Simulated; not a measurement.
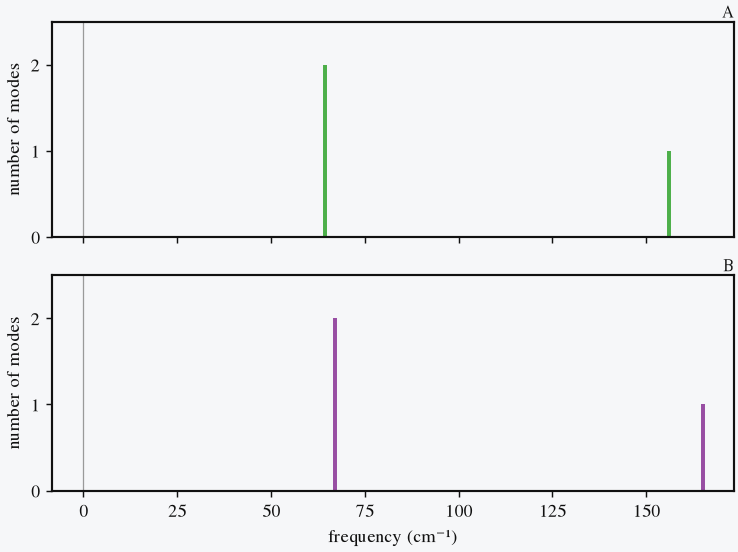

The figure compares two calculations of the zone-centre optical phonon frequencies (the three acoustic modes are left out). The first is for Ag, space group P6_3/mmc (No. 194).

Structure:
```yaml
crystal:
  lattice:
    - [2.91116, 0.00000, 0.00000]
    - [-1.45558, 2.52114, 0.00000]
    - [0.00000, 0.00000, 4.77651]
  atoms:
    - { symbol: Ag, position: [0.33333, 0.66667, 0.25000] }
    - { symbol: Ag, position: [0.66667, 0.33333, 0.75000] }
```

Calculation: harmonic phonon frequencies at the zone centre with atoms at rest in the given cell, without the long-range term of polar modes, the three translations left out, imaginary frequencies are negative; plane waves with PAW datasets, Γ-centred k mesh. Level: PBE, no spin polarisation.

- wave cutoff: 420 eV
- k mesh: 18×18×10
- occupations: Fermi–Dirac
- smearing width: 0.15 eV
- volume relative to the relaxed cell: 0.98
- phonon method: linear response

In the second, the cell is expanded by 2.0 % in volume, to 17.89 Å³/atom.

Q: Which of A and B is the second calculation, and what did the change do?

A: A. The highest mode falls from 165.0 to 156.0 cm⁻¹ (−5.5 %) and the lowest optical mode falls from 67.2 to 64.4 cm⁻¹ (−4.2 %). The shift of the highest mode amounts to a Grüneisen parameter of 2.78.

For both, limits of the calculation: metal sensitive to the k mesh.

Cost: of two timed runs behind this (PBE phonon), the shorter took 48 s of wall time and the longer 52 s, on one thread of Intel Xeon 6975P-C (Granite Rapids). Launch command: `dft run input.yaml --threads 1 --pin off --max-ram 3072MiB --backend cpu --events-out ev --progress --plain --runs-dir out`. The hosts were shared, so the times are rough. The program was a development build.
